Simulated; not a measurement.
## Mo14Te27Br: geometry relaxation (part 3 of 3)

The same run, continued: Mo14Te27Br (defect cell, 42 atoms in the cell); DFT, PBE, plane waves, PAW, spin-polarised; cutoff 420 eV, 1×1×1 k-mesh, Gaussian smearing of 0.01 eV, collinear spins. The structure derives from a Materials Project entry. It belongs to a series of runs on one base structure; here: Br on a Te site (f), charge +0, atoms relaxed at the host's cell. The settings are looser than a standard set-up, so the numbers are not reference values.

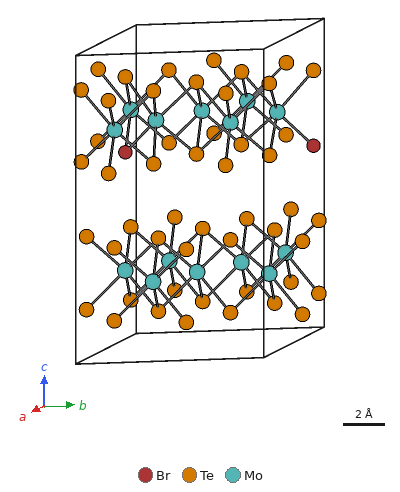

Fig. 1: The geometry at step 7 of the log (ball-and-stick view of the cell of the calculation, seen slightly off an axis; bonded neighbours outside the cell are drawn too).

## Output, continued
```
  k-point 0 ↓: bands = ["-50.5198", "-50.5131", "-50.5000", "-50.4461", "-50.4417", "-50.4394", "-50.3702", "-50.3379", "-50.3341", "-50.3341", ... 172 levels left out ..., "-24.3927", "-24.3872", "-24.3871", "-24.3828", "-24.3797", "-24.3797", "-24.3740", "-24.3540", "-24.3540", "-6.1356", "-2.1632", "-2.0729", "-1.2912", "-1.1432", "-0.7546", "-0.7543", "-0.6768", "-0.6762", "-0.6640", "-0.5774", "-0.5621", "-0.5620", "-0.5610", "-0.5578", "-0.5576", "-0.4426", "-0.2972", "-0.2925", "-0.2161",
      "-0.2128", "-0.1960", "-0.1333", "-0.1218", "-0.1216", "-0.1154", "-0.1145", "-0.1057", "4.7617", "4.9633", "4.9656", "5.3622", "5.7145", "5.7685", "5.8149", "5.8157", "5.9153", "5.9155", "5.9315", "5.9392", "5.9451", "5.9452", "5.9708", "6.1447", "6.1467", "6.3855", "6.4920", "6.4974", "6.5533", "6.5886", "6.5887", "6.5907", "6.5914", "6.5915", "6.6059", "6.8533", "6.8547", "6.8610", "6.8631", "6.8878",
      "7.0627", "7.1759", "7.1763", "7.1905", "7.1914", "7.2013", "7.4171", "7.4223", "7.4260", "7.6577", "7.6584", "7.6616", "7.8129", "7.8134", "7.8401", "7.8814", "7.8821", "7.8886", "7.9084", "8.2331", "8.2383", "8.3988", "8.4722", "8.4901", "8.4914", "8.6000", "8.6237", "8.6241", "8.6331", "8.6335", "8.6389", "8.6544", "8.6650", "8.6667", "8.7456", "8.7457", "8.9298", "8.9363", "9.0132", "9.0191",
      "9.0770", "9.1353", "9.1446", "9.1451", "9.1564", "9.1577", "9.2073", "9.3616", "9.3643", "9.4171", "9.5220", "9.5220", "9.5286", "9.5959", "9.6022", "9.7393", "9.9014", "9.9502", "9.9517", "9.9583", "9.9586", "9.9625", "9.9667", "9.9846", "9.9938", "10.2241", "11.1263", "11.3819", "11.3881", "11.4187", "11.4246", "11.5629", "11.7434", "11.7452", "11.7877", "11.8395", "11.8600", "11.8622", "11.9186", "11.9192",
      "11.9335", "11.9728", "11.9738", "12.0038", "12.0523", "12.0528", "12.0533", "12.0766", "12.0777", "12.1509", "12.2810", "12.2836", "12.2957", "12.3439", "12.4203", "12.4228", "12.7639", "12.7648", "12.8270", "12.8559", "12.9003", "12.9024", "13.0610", "13.0635", "13.2942", "13.2991", "13.3348", "13.4260", "13.4262", "13.4704", "13.4743", "13.5166", "13.5203", "13.5310", "13.6927", "13.6927", "13.9857", "14.0752", "14.0775", "14.1610",
      "14.1644", "14.1788", "15.3106", "15.3690", "15.5292", "15.5319", "15.6076", "15.6097", "15.6138", "15.9310", "16.0455"]
--- Relaxed structure (7 steps of the walk, 7 accepted, 0 SCFs on fresh bases) ---
  F+E_penalty+E_count = -260638.80387651 eV   max|allowed force component| = 1.236e-2 eV/Å
  atoms:
    - { symbol: Br, position: [0.47651195430174226, 0.09616773395073298, 0.6327612879784142] }
    - { symbol: Te, position: [0.6187776891303716, 0.5198962872844385, 0.6322936379390787] }
    - { symbol: Te, position: [0.1880094489488322, 0.23576768080911034, 0.6315780893934518] }
    - { symbol: Te, position: [0.7580446230934612, 0.9532652493650767, 0.6324858504157478] }
    - { symbol: Te, position: [0.33614648828252824, 0.6670091537169841, 0.6317358861130883] }
    - { symbol: Te, position: [0.9049303194865873, 0.38388907095838243, 0.6315558561840778] }
    - { symbol: Te, position: [0.05228876040259642, 0.8136798070708606, 0.6322816138115305] }
    - { symbol: Te, position: [0.6670248936371211, 0.3334723592287218, 0.13143009808784778] }
    - { symbol: Te, position: [0.8097417177467735, 0.7621067360257626, 0.13193207339810292] }
    - { symbol: Te, position: [0.38112664082778824, 0.4764308622476739, 0.13161337608226048] }
    - { symbol: Te, position: [0.9526666498881409, 0.19070964349847908, 0.13159483488034557] }
    - { symbol: Te, position: [0.5238381551201151, 0.9048459895297641, 0.13143209204382453] }
    - { symbol: Te, position: [0.09539120284746397, 0.619155711694095, 0.13159664979486566] }
    - { symbol: Te, position: [0.2383654863246115, 0.04801256906316074, 0.13144760494407665] }
    - { symbol: Te, position: [0.6667338074497164, 0.3330405321149736, 0.36810994633691557] }
    - { symbol: Te, position: [0.8097409662674591, 0.7621057887492543, 0.3677620222640479] }
    - { symbol: Te, position: [0.38115900874230485, 0.47638424934422363, 0.36806636887029637] }
    - { symbol: Te, position: [0.9525853340541042, 0.19067139407476105, 0.3680852550619389] }
    - { symbol: Te, position: [0.5236985459873278, 0.9051321931680145, 0.3680980759309879] }
    - { symbol: Te, position: [0.09543731393110327, 0.6192345691963284, 0.368082881045405] }
    - { symbol: Te, position: [0.23880122488068548, 0.04816069647102606, 0.36808690893618246] }
    - { symbol: Te, position: [0.47645885436671903, 0.09610850350980235, 0.8767534761160194] }
    - { symbol: Te, position: [0.6210032317511475, 0.5201992648934218, 0.8655834348292744] }
    - { symbol: Te, position: [0.18920455754571766, 0.2354526471595894, 0.8676621302198579] }
    - { symbol: Te, position: [0.756129729430949, 0.9510179833717451, 0.8653372616928415] }
    - { symbol: Te, position: [0.3364623083361899, 0.668547255121458, 0.8674949045312832] }
    - { symbol: Te, position: [0.9034269073135965, 0.3826101667954342, 0.867686284715537] }
    - { symbol: Te, position: [0.05198489633700501, 0.8155541284211383, 0.8655656217336813] }
    - { symbol: Mo, position: [0.47643662727490826, 0.09545212532529768, 0.2495906067368245] }
    - { symbol: Mo, position: [0.6189017256832622, 0.5233488735794558, 0.2498482397123458] }
    - { symbol: Mo, position: [0.19076820264091043, 0.23844492756493646, 0.2498680561434688] }
    - { symbol: Mo, position: [0.7618449993883183, 0.9529677949097138, 0.24984632514773156] }
    - { symbol: Mo, position: [0.3333797933995893, 0.6668443187774494, 0.24986795708800275] }
    - { symbol: Mo, position: [0.905028416667044, 0.3810402772741728, 0.24987018601021724] }
    - { symbol: Mo, position: [0.04846495308279436, 0.8099620614213968, 0.24984894781875125] }
    - { symbol: Mo, position: [0.6558503991666412, 0.3165250933594811, 0.7495668171137128] }
    - { symbol: Mo, position: [0.8100207501512854, 0.7620389580540767, 0.7486193064821646] }
    - { symbol: Mo, position: [0.3808134567914988, 0.4724681069978852, 0.749818623463904] }
    - { symbol: Mo, position: [0.949403375777431, 0.19151491005062798, 0.7497832518485051] }
    - { symbol: Mo, position: [0.5173141705699709, 0.9167938405774179, 0.7496086727356825] }
    - { symbol: Mo, position: [0.09890209272511095, 0.6225757206357937, 0.7497989916549017] }
    - { symbol: Mo, position: [0.2556513445490783, 0.0542175799378824, 0.7495840139928056] }
--- Löwdin populations: 42 sites ---
  site symbol       q [e]    m [muB]
     0     Br      6.9226     0.0449
     1     Te     15.9045    -0.0054
     2     Te     15.9138     0.0206
     3     Te     15.9065    -0.0051
     4     Te     15.9149     0.0204
     5     Te     15.9131     0.0205
     6     Te     15.9049    -0.0039
     7     Te     15.9030     0.0011
     8     Te     15.9038    -0.0009
     9     Te     15.9015     0.0006
    10     Te     15.9014     0.0006
    11     Te     15.9030     0.0010
    12     Te     15.9014     0.0006
    13     Te     15.9031     0.0011
    14     Te     15.9073     0.0023
    15     Te     15.9035    -0.0013
    16     Te     15.9002     0.0003
    17     Te     15.9001     0.0004
    18     Te     15.9071     0.0022
    19     Te     15.9001     0.0004
    20     Te     15.9073     0.0022
    21     Te     15.9146     0.0331
    22     Te     15.8790    -0.0066
    23     Te     15.8960     0.0123
    24     Te     15.8804    -0.0068
    25     Te     15.8969     0.0121
    26     Te     15.8960     0.0126
    27     Te     15.8790    -0.0060
    28     Mo     14.0164     0.0352
    29     Mo     14.0164     0.0181
    30     Mo     14.0155    -0.0049
    31     Mo     14.0164     0.0177
    32     Mo     14.0154    -0.0050
    33     Mo     14.0155    -0.0050
    34     Mo     14.0164     0.0172
    35     Mo     13.9814     0.1612
    36     Mo     14.0058     0.1529
    37     Mo     14.0141     0.0361
    38     Mo     14.0143     0.0366
    39     Mo     13.9803     0.1830
    40     Mo     14.0143     0.0268
    41     Mo     13.9805     0.1568
  spilling = 0.004146 (of n_electrons = 635.000000)
```

## File populations.tsv
```
# site	symbol	l	j	q_up	q_dn
# orbitals = lowdin
# n_electrons = 635.000000
# spilling = 0.004146
0	Br	0_4S	-	0.929162	0.922151
0	Br	1_4P	-	2.554595	2.516703
1	Te	0_5S	-	0.910609	0.910555
1	Te	1_5P	-	2.039956	2.045439
1	Te	2_4D	-	4.998974	4.998950
2	Te	0_5S	-	0.911074	0.910713
2	Te	1_5P	-	2.057165	2.036905
2	Te	2_4D	-	4.998989	4.998974
3	Te	0_5S	-	0.910799	0.910741
3	Te	1_5P	-	2.040910	2.046102
3	Te	2_4D	-	4.998980	4.998955
4	Te	0_5S	-	0.911172	0.910796
4	Te	1_5P	-	2.057461	2.037496
4	Te	2_4D	-	4.998992	4.998977
5	Te	0_5S	-	0.911012	0.910667
5	Te	1_5P	-	2.056792	2.036699
5	Te	2_4D	-	4.998988	4.998974
6	Te	0_5S	-	0.910580	0.910559
6	Te	1_5P	-	2.040963	2.044925
6	Te	2_4D	-	4.998973	4.998950
7	Te	0_5S	-	0.909217	0.909100
7	Te	1_5P	-	2.043892	2.042942
7	Te	2_4D	-	4.998939	4.998932
8	Te	0_5S	-	0.909517	0.908865
8	Te	1_5P	-	2.043006	2.044562
8	Te	2_4D	-	4.998937	4.998935
9	Te	0_5S	-	0.908996	0.908947
9	Te	1_5P	-	2.043095	2.042588
9	Te	2_4D	-	4.998934	4.998933
10	Te	0_5S	-	0.909001	0.908942
10	Te	1_5P	-	2.043078	2.042536
10	Te	2_4D	-	4.998934	4.998933
11	Te	0_5S	-	0.909206	0.909096
11	Te	1_5P	-	2.043864	2.042947
11	Te	2_4D	-	4.998939	4.998932
12	Te	0_5S	-	0.909003	0.908942
12	Te	1_5P	-	2.043077	2.042549
12	Te	2_4D	-	4.998934	4.998933
13	Te	0_5S	-	0.909194	0.909100
13	Te	1_5P	-	2.043958	2.042975
13	Te	2_4D	-	4.998939	4.998932
14	Te	0_5S	-	0.909120	0.908994
14	Te	1_5P	-	2.046718	2.044584
14	Te	2_4D	-	4.998938	4.998931
15	Te	0_5S	-	0.909584	0.908804
15	Te	1_5P	-	2.042591	2.044672
15	Te	2_4D	-	4.998938	4.998935
16	Te	0_5S	-	0.909063	0.908953
16	Te	1_5P	-	2.042256	2.042034
16	Te	2_4D	-	4.998933	4.998932
17	Te	0_5S	-	0.909071	0.908949
17	Te	1_5P	-	2.042225	2.041977
17	Te	2_4D	-	4.998933	4.998932
18	Te	0_5S	-	0.909106	0.908985
18	Te	1_5P	-	2.046600	2.044537
18	Te	2_4D	-	4.998937	4.998931
19	Te	0_5S	-	0.909069	0.908945
19	Te	1_5P	-	2.042212	2.041984
19	Te	2_4D	-	4.998933	4.998932
20	Te	0_5S	-	0.909095	0.908989
20	Te	1_5P	-	2.046723	2.044602
20	Te	2_4D	-	4.998937	4.998931
21	Te	0_5S	-	0.913044	0.911649
21	Te	1_5P	-	2.061864	2.030245
21	Te	2_4D	-	4.998936	4.998877
22	Te	0_5S	-	0.909896	0.909789
22	Te	1_5P	-	2.027331	2.034065
22	Te	2_4D	-	4.998959	4.998937
23	Te	0_5S	-	0.910700	0.910773
23	Te	1_5P	-	2.044481	2.032124
23	Te	2_4D	-	4.998982	4.998973
24	Te	0_5S	-	0.910011	0.909902
24	Te	1_5P	-	2.027794	2.034744
24	Te	2_4D	-	4.998964	4.998941
25	Te	0_5S	-	0.910734	0.910797
25	Te	1_5P	-	2.044767	2.032602
25	Te	2_4D	-	4.998985	4.998975
26	Te	0_5S	-	0.910682	0.910768
26	Te	1_5P	-	2.044636	2.031939
26	Te	2_4D	-	4.998982	4.998973
27	Te	0_5S	-	0.909826	0.909758
27	Te	1_5P	-	2.027715	2.033761
27	Te	2_4D	-	4.998957	4.998936
28	Mo	0_4S	-	0.987864	0.987846
28	Mo	0_5S	-	0.283868	0.283495
28	Mo	1_4P	-	2.997904	2.997903
28	Mo	2_4D	-	2.756129	2.721370
29	Mo	0_4S	-	0.987868	0.987867
29	Mo	0_5S	-	0.283793	0.283709
29	Mo	1_4P	-	2.997899	2.997895
29	Mo	2_4D	-	2.747700	2.729669
30	Mo	0_4S	-	0.987857	0.987854
30	Mo	0_5S	-	0.283669	0.283836
30	Mo	1_4P	-	2.997894	2.997897
30	Mo	2_4D	-	2.735848	2.740613
31	Mo	0_4S	-	0.987867	0.987866
31	Mo	0_5S	-	0.283782	0.283704
31	Mo	1_4P	-	2.997899	2.997895
31	Mo	2_4D	-	2.747497	2.729900
32	Mo	0_4S	-	0.987860	0.987856
32	Mo	0_5S	-	0.283656	0.283820
32	Mo	1_4P	-	2.997895	2.997898
32	Mo	2_4D	-	2.735822	2.740615
33	Mo	0_4S	-	0.987858	0.987854
33	Mo	0_5S	-	0.283651	0.283818
33	Mo	1_4P	-	2.997895	2.997898
33	Mo	2_4D	-	2.735857	2.740651
34	Mo	0_4S	-	0.987866	0.987865
34	Mo	0_5S	-	0.283781	0.283710
34	Mo	1_4P	-	2.997899	2.997895
34	Mo	2_4D	-	2.747253	2.730121
35	Mo	0_4S	-	0.988703	0.988621
35	Mo	0_5S	-	0.282971	0.282316
35	Mo	1_4P	-	2.998063	2.997961
35	Mo	2_4D	-	2.801563	2.641154
36	Mo	0_4S	-	0.988164	0.988159
36	Mo	0_5S	-	0.285240	0.283336
36	Mo	1_4P	-	2.997647	2.997699
36	Mo	2_4D	-	2.808290	2.657289
37	Mo	0_4S	-	0.987965	0.987957
37	Mo	0_5S	-	0.285928	0.286712
37	Mo	1_4P	-	2.997873	2.997850
37	Mo	2_4D	-	2.753306	2.716492
38	Mo	0_4S	-	0.987959	0.987950
38	Mo	0_5S	-	0.286233	0.286839
38	Mo	1_4P	-	2.997870	2.997850
38	Mo	2_4D	-	2.753385	2.716231
39	Mo	0_4S	-	0.988713	0.988637
39	Mo	0_5S	-	0.283076	0.282108
39	Mo	1_4P	-	2.998066	2.997953
39	Mo	2_4D	-	2.811782	2.629987
40	Mo	0_4S	-	0.987952	0.987941
40	Mo	0_5S	-	0.286065	0.286852
40	Mo	1_4P	-	2.997872	2.997854
40	Mo	2_4D	-	2.748675	2.721078
41	Mo	0_4S	-	0.988700	0.988622
41	Mo	0_5S	-	0.282885	0.282279
41	Mo	1_4P	-	2.998062	2.997955
41	Mo	2_4D	-	2.798976	2.642981
```

## Trajectory as extended XYZ (Å, eV, eV/Å), 2 of the 7 frames kept, from step=1 to step=7
```
42
Lattice="-1.7783 -9.2405 0.0000 8.8917 3.0802 0.0000 0.0000 0.0000 15.3316" Properties=species:S:1:pos:R:3:forces:R:3 step=1 energy=-260638.38220
Br    0.1723   -4.1428    9.7190   -0.6301   0.1021   0.4236
Te    3.5567   -4.1069    9.6907    0.1746   0.0111  -0.0320
Te    1.7783   -1.0267    9.6907   -0.0808   0.1710  -0.1315
Te    7.1133   -4.1069    9.6907    0.0273  -0.2355  -0.3072
Te    5.3350   -1.0267    9.6907   -0.0375  -0.0037  -0.1679
Te    1.7783   -7.1870    9.6907    0.0804  -0.1314  -0.1816
Te    7.1133    2.0534    9.6907   -0.7964   0.4363  -1.0343
Te    1.7783   -5.1336    2.0248   -0.0072   0.0022  -0.0653
Te    5.3350   -5.1336    2.0248    0.0047  -0.0137  -0.0743
Te    3.5567   -2.0534    2.0248   -0.0025  -0.0030  -0.0479
Te    0.0000   -8.2138    2.0248   -0.0062  -0.0045  -0.0628
Te    7.1133   -2.0534    2.0248    0.0030   0.0006  -0.0489
Te    5.3350    1.0267    2.0248    0.0064   0.0046  -0.0611
Te    0.0000   -2.0534    2.0248    0.0020   0.0016  -0.0735
Te    1.7783   -5.1336    5.6410   -0.0163   0.0035   0.0671
Te    5.3350   -5.1336    5.6410    0.0065  -0.0128   0.0667
Te    3.5567   -2.0534    5.6410   -0.0102  -0.0023   0.0436
Te    0.0000   -8.2138    5.6410    0.0012   0.0066   0.0631
Te    7.1133   -2.0534    5.6410    0.0062   0.0037   0.0478
Te    5.3350    1.0267    5.6410    0.0049  -0.0030   0.0549
Te    0.0000   -2.0534    5.6410    0.0062  -0.0023   0.0776
Te    0.0000   -4.1069   13.3068   -0.0961   0.1769  -0.4155
Te    3.5567   -4.1069   13.3068    0.0249   0.0185   0.1267
Te    1.7783   -1.0267   13.3068   -0.3862  -0.1981  -0.2667
Te    7.1133   -4.1069   13.3068    0.0076   0.2261  -0.1219
Te    5.3350   -1.0267   13.3068    0.1911  -0.1545  -0.1419
Te    1.7783   -7.1870   13.3068   -0.0259  -0.1608   0.3084
Te    7.1133    2.0534   13.3068    0.0232   0.0847   0.0993
Mo    0.0000   -4.1069    3.8329    0.0016  -0.0384  -0.0208
Mo    3.5567   -4.1069    3.8329    0.0133  -0.0419  -0.0048
Mo    1.7783   -1.0267    3.8329   -0.0209   0.0175   0.0112
Mo    7.1133   -4.1069    3.8329    0.0074  -0.0121   0.0052
Mo    5.3350   -1.0267    3.8329    0.0167   0.0108   0.0053
Mo    1.7783   -7.1870    3.8329    0.0071   0.0279  -0.0051
Mo    7.1133    2.0534    3.8329   -0.0239   0.0530   0.0104
Mo    1.8067   -5.1745   11.5133   -0.0895   0.2328  -0.2837
Mo    5.3350   -5.1336   11.4987   -0.0817  -0.3834  -0.0569
Mo    3.5567   -2.0534   11.4987    0.0318  -0.1197  -0.0527
Mo    0.0000   -8.2138   11.4987    0.0204   0.1954   0.0128
Mo    7.1136   -2.0607   11.4503    0.4783   0.4406   0.6861
Mo    5.3350    1.0267   11.4987    0.1434   0.1367   0.0095
Mo   -0.1020   -2.0083   11.4066    1.0211  -0.8431   1.5390
42
Lattice="-1.7783 -9.2405 0.0000 8.8917 3.0802 0.0000 0.0000 0.0000 15.3316" Properties=species:S:1:pos:R:3:forces:R:3 step=7 energy=-260638.80388
Br    0.0077   -4.1070    9.7012   -0.0021   0.0046  -0.0012
Te    3.5223   -4.1164    9.6941    0.0045   0.0015  -0.0003
Te    1.7620   -1.0111    9.6831    0.0030   0.0025  -0.0008
Te    7.1281   -4.0685    9.6970   -0.0030  -0.0075   0.0023
Te    5.3330   -1.0517    9.6855   -0.0050   0.0016   0.0001
Te    1.8041   -7.1796    9.6828    0.0012  -0.0058  -0.0024
Te    7.1420    2.0231    9.6939   -0.0024   0.0019  -0.0035
Te    1.7789   -5.1365    2.0150    0.0000  -0.0003   0.0005
Te    5.3364   -5.1350    2.0227    0.0000   0.0005  -0.0011
Te    3.5585   -2.0543    2.0178    0.0011   0.0009  -0.0009
Te    0.0016   -8.2157    2.0176    0.0008  -0.0004  -0.0009
Te    7.1140   -2.0534    2.0151   -0.0009   0.0004   0.0001
Te    5.3357    1.0256    2.0176   -0.0007  -0.0011  -0.0007
Te    0.0030   -2.0547    2.0153   -0.0002  -0.0002   0.0000
Te    1.7756   -5.1351    5.6437    0.0000  -0.0003  -0.0012
Te    5.3364   -5.1350    5.6384    0.0001   0.0006   0.0002
Te    3.5580   -2.0548    5.6430    0.0012   0.0008  -0.0002
Te    0.0014   -8.2150    5.6433    0.0007  -0.0005  -0.0002
Te    7.1168   -2.0513    5.6435   -0.0010   0.0004  -0.0004
Te    5.3363    1.0255    5.6433   -0.0007  -0.0010  -0.0002
Te    0.0036   -2.0583    5.6434   -0.0003  -0.0001  -0.0004
Te    0.0073   -4.1067   13.4420   -0.0011   0.0039   0.0038
Te    3.5211   -4.1361   13.2708    0.0038   0.0008   0.0008
Te    1.7571   -1.0231   13.3027    0.0027   0.0027   0.0008
Te    7.1115   -4.0577   13.2670   -0.0017  -0.0074  -0.0004
Te    5.3462   -1.0498   13.3001   -0.0065   0.0030   0.0026
Te    1.7954   -7.1696   13.3030    0.0020  -0.0050   0.0023
Te    7.1592    2.0317   13.2705   -0.0004   0.0034   0.0030
Mo    0.0015   -4.1085    3.8266    0.0009   0.0005   0.0003
Mo    3.5528   -4.1070    3.8306   -0.0003  -0.0006   0.0006
Mo    1.7809   -1.0283    3.8309   -0.0010  -0.0002   0.0006
Mo    7.1187   -4.1045    3.8305   -0.0003   0.0002   0.0007
Mo    5.3365   -1.0266    3.8309   -0.0003  -0.0010   0.0004
Mo    1.7786   -7.1892    3.8309    0.0002   0.0016   0.0003
Mo    7.1157    2.0470    3.8306    0.0014  -0.0001   0.0006
Mo    1.6481   -5.0854   11.4921   -0.0037   0.0017   0.0000
Mo    5.3353   -5.1378   11.4775    0.0106   0.0124  -0.0007
Mo    3.5238   -2.0636   11.4959    0.0076   0.0014  -0.0023
Mo    0.0145   -8.1830   11.4954   -0.0111   0.0057   0.0004
Mo    7.2319   -1.9564   11.4927   -0.0059  -0.0109  -0.0037
Mo    5.3598    1.0037   11.4956    0.0039  -0.0044  -0.0005
Mo    0.0275   -2.1953   11.4923    0.0032  -0.0061   0.0014
```

The PBE relaxation behind this (42 atoms in its input) needed 5.4 min of wall time on 4 threads of Intel Xeon at 2.7 GHz, with a peak memory of 2.7 GiB. Command: `dft run input.yaml --threads 4 --pin off --max-ram 8192MiB --backend cpu --events-out ev --progress --plain --runs-dir out`. The machine was shared with other jobs. The program was a development build.
